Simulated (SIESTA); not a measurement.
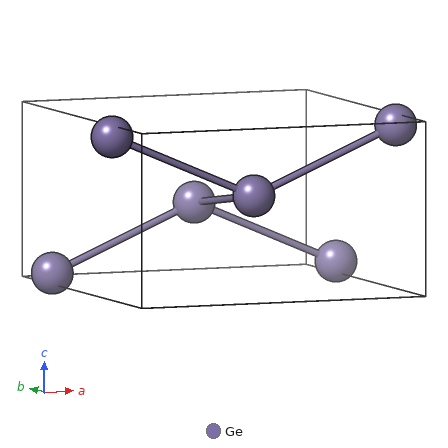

System: Ge, space group Imma (No. 74). The picture shows the conventional cell.

Starting cell:
```yaml
crystal:
  lattice:
    - [-2.49590, 2.65086, 1.43695]
    - [2.49590, -2.65086, 1.43695]
    - [2.49590, 2.65086, -1.43695]
  atoms:
    - { symbol: Ge, position: [0.31406, 0.06406, 0.25000] }
    - { symbol: Ge, position: [0.68594, 0.93594, 0.75000] }
```

Method: DFT in numerical atomic orbitals with pseudopotentials, no spin polarisation; energies at scaled volumes of the given cell, shape and fractions fixed, counted from the fit's minimum, third-order Birch-Murnaghan fit (SIESTA 5.4.2). Level: LDA.

k mesh 11×11×11; occupations Fermi–Dirac; smearing width 0.05 eV; potentials PseudoDojo 0.4 standard, converted to PSML, two zetas on semicore shells; program settings basis DZP, mesh cutoff 800 Ry.

Describe the result: the energy and pressure against volume. The volume takes the values 17.87, 18.25, 18.63, 19.01, 19.39, 19.78, 20.16 Å³/atom.

A third-order Birch–Murnaghan fit gives V0 = 18.29 Å³/atom, B0 = 75.5 GPa and B′ = 4.9. The energy is 2.37 meV/atom at volume 17.87 Å³/atom and 36.90 meV/atom at 20.16 Å³/atom; the lowest computed point is at volume 18.25 Å³/atom (0.03 meV/atom), and no other minimum shows. The pressure falls from 1.85 GPa at volume 17.87 Å³/atom to −5.76 GPa at 20.16 Å³/atom, and changes sign near 18.30 Å³/atom.

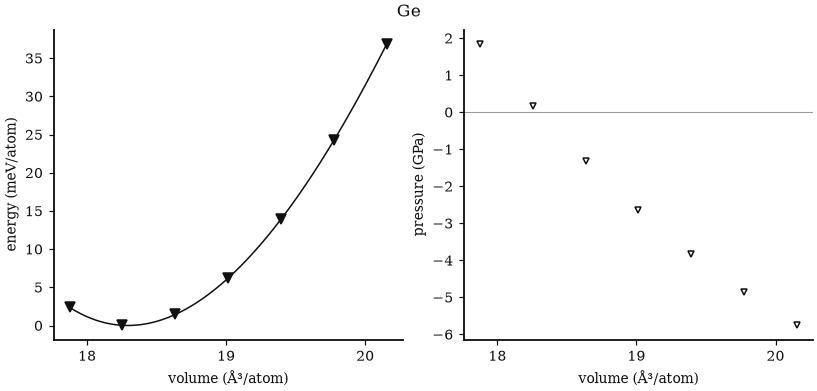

Keep in mind: mulliken charges mean little with such far-reaching orbitals; the atomic fractions, and in a volume scan the shape, are frozen while scaling, which makes layered, chain and framework solids too stiff.

Timing: a run of the LDA equation of state behind this (2 atoms in its input) needed 26 min (wall time) on one thread of AMD EPYC 7R43 (Zen 3). The host was shared with other jobs.
